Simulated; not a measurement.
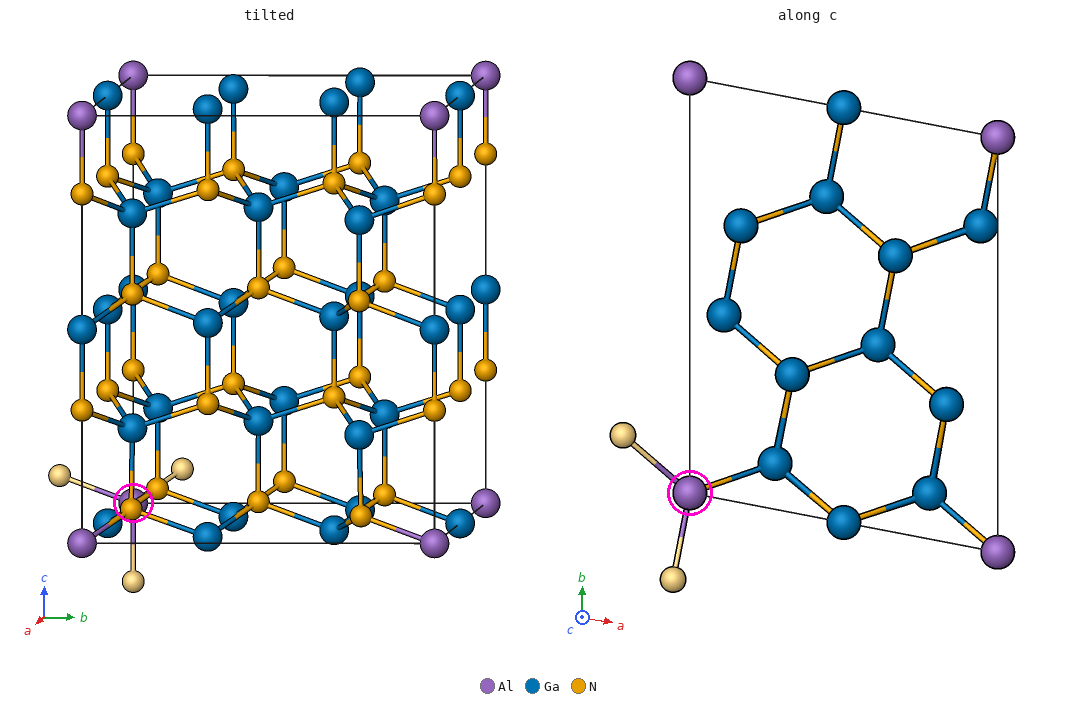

Structure drawing (ball-and-stick), viewed slightly off an axis and along the c axis. The edges of the cell (the run's own, in a reduced setting) are marked. The neighbours of the ringed atom that lie outside the box are added in fainter colours.

The composition is AlGa₂₃N₂₄.

Question: What lies around Ga?

Answer: Four N in a tetrahedral arrangement.

Question: How do the bonded atoms link up through the crystal?

Answer: The bonds build a three-dimensional framework.

The model was built from a structure as deposited in the Crystallography Open Database, repeated into a supercell with a point defect put in. The atoms were relaxed in a fixed cell with DFT, PBE, plane-wave PAW, scalar-relativistic, frozen cores.

At this level of theory the cell isn't at rest (compressed, at 7 GPa), so its distances can differ from those at equilibrium, the more so the softer the solid.

The run behind this (48 atoms in its input) needed 5.6 min of wall time on 4 threads of Intel Xeon Platinum 8259CL (Skylake/Cascade Lake), with a peak memory of 4.6 GiB. The host was shared, so the time is rough. The program was a development build.
